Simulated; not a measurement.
**Al8In16HN24 (cell with a defect): density, localisation and related maps**

Al8In16HN24 (cell with a defect), 49 atoms, a = 8.08 Å, b = 8.08 Å, c = 10.29 Å, α = 90.00°, β = 90.00°, γ = 94.24°.

Spin-polarised.

These are results of DFT PBE, scalar-relativistic, plane waves, PAW, not measurements.

The density is the valence pseudo-density of a PAW calculation; it isn't the true density close to the nuclei.

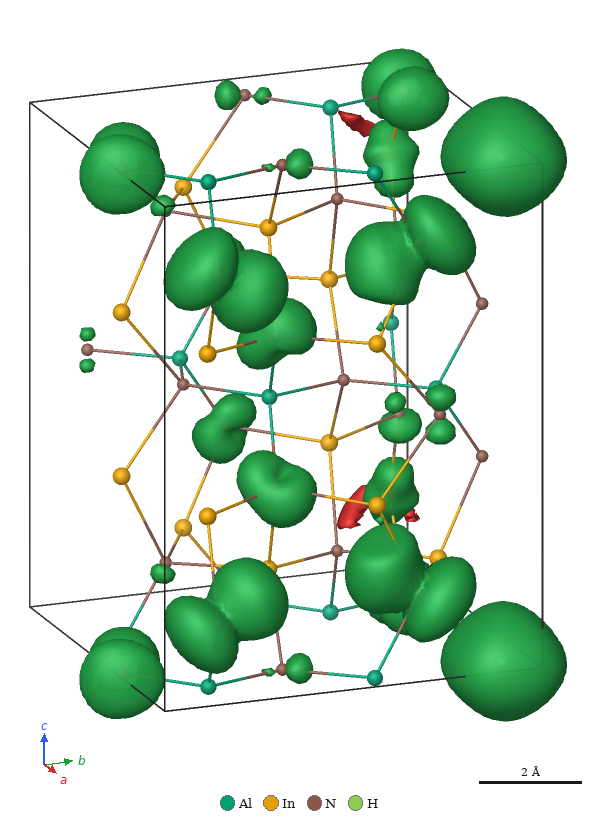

Figure 1. Isosurfaces of the spin density at +0.004 (green) and −0.004 e/Å³ (red), seen slightly off an axis. Sticks mark near contacts.

Q: Describe the spin distribution.

A: The spin density sits on H: +0.4 μB in one cell of 49 atoms, with smaller moments on other sites: N (up to +0.07 μB): with much of the spin spread outside that site. The cell of the calculation (49 atoms) carries 1.0 μB of net spin moment.

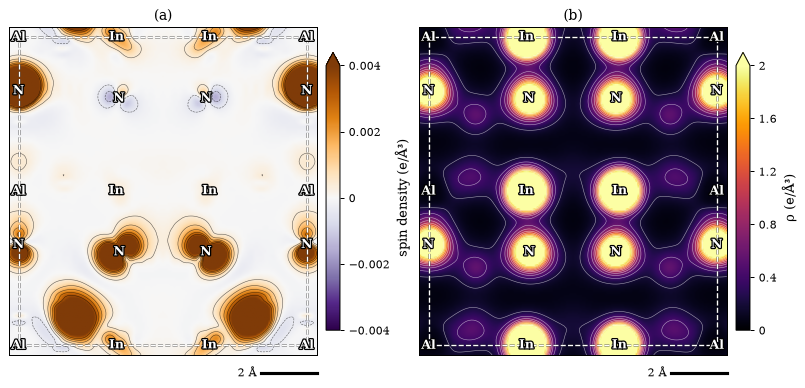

Figure 2. (a) magnetisation density (up minus down); (b) valence pseudo-density on the (11̄0) plane of the calculation cell.

Q: Read the bonding off the picture.

A: Atoms in the plane: Al, In and N. Atoms just off the plane (N, 0.9 Å away) can leave unmarked features too. Al–N (1.92 Å): the density is about 0.65 e/Å³ at the midpoint. In–N (2.19 Å): ρ is about 0.54 e/Å³ halfway. Between the atoms the lowest density in this plane is 0.05 e/Å³.

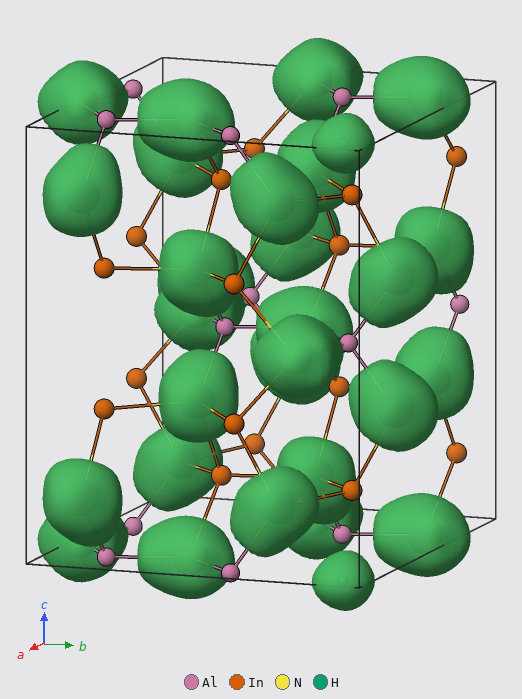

Figure 3. Isosurface of the ELF at 0.65 (green), seen slightly off an axis. Only the valence region is drawn (cores and ρ < 0.01 e/Å³ removed). Sticks mark near contacts.

Q: Where are the electrons localised?

A: The ELF exceeds this value in one region around a hydrogen nucleus and 24 regions on N in which the atom's valence shell and bonds are merged, counted in one cell of 49 atoms. Regions shared between cells count once.


Al–N (1.90 Å): the ELF peaks at about 0.90 between the atoms, as expected for a polar covalent bond. In–H (2.14 Å): the ELF climbs to about 1 towards the hydrogen.

Q: Does the calculation make it a metal, or give it a gap?

A: It is gapped, with a Kohn–Sham gap of 0.89 eV on the k-point mesh (the band edges may lie off the mesh, which would make the gap smaller).

Run time: the PBE relaxation behind this (49 atoms in its input) took 93 s of wall time on 4 threads of Intel Xeon Platinum 8488C (Sapphire Rapids), with a peak memory of 3 GiB. The command was `dft run input.yaml --threads 4 --pin off --max-ram 10240MiB --backend cpu --events-out ev --progress --plain --runs-dir out`. The host was shared, and the program was a development build.
